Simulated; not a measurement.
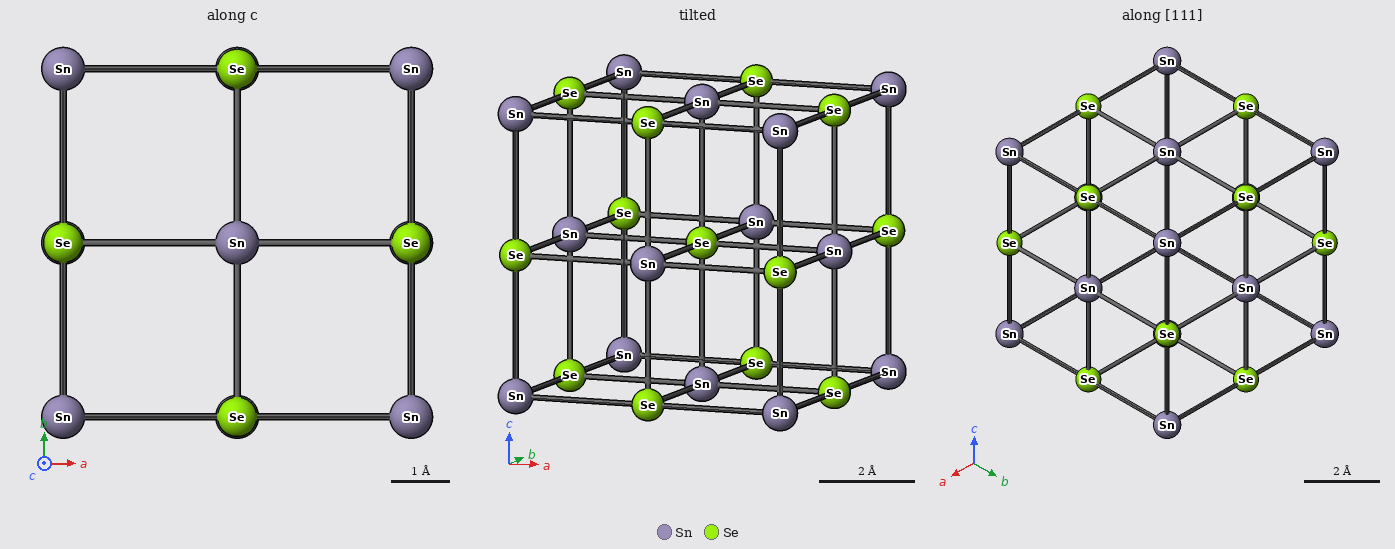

A ball-and-stick rendering, viewed along the c axis, slightly off an axis and along [111]. Atoms at the boundary of the conventional unit cell (the box) are drawn once for each face, edge or corner they touch.

> What composition does the cell have?

SnSe. The cell holds 4 Sn, 4 Se, counting shared atoms by their share.

> Which of the Bravais lattices applies?

Face-centred cubic.

> Identify the space group.

Fm-3m (No. 225), with Sn on 4a and Se on 4b.

> Name the structure type.

Rock salt (NaCl type).

> What does the coordination shell of Se look like?

Six Sn in an octahedral arrangement at about 3.0 Å.

> Describe the bonded network.

The bonds build a three-dimensional framework.

The structure comes from a structure listed in the Materials Project. Earlier steps of the study may have refined or changed the cell and positions. It was run through an electronic-structure code as a DFT input.

The run behind this (2 atoms in its input) took 31 s on one thread (processor not recorded). The program was a development build.
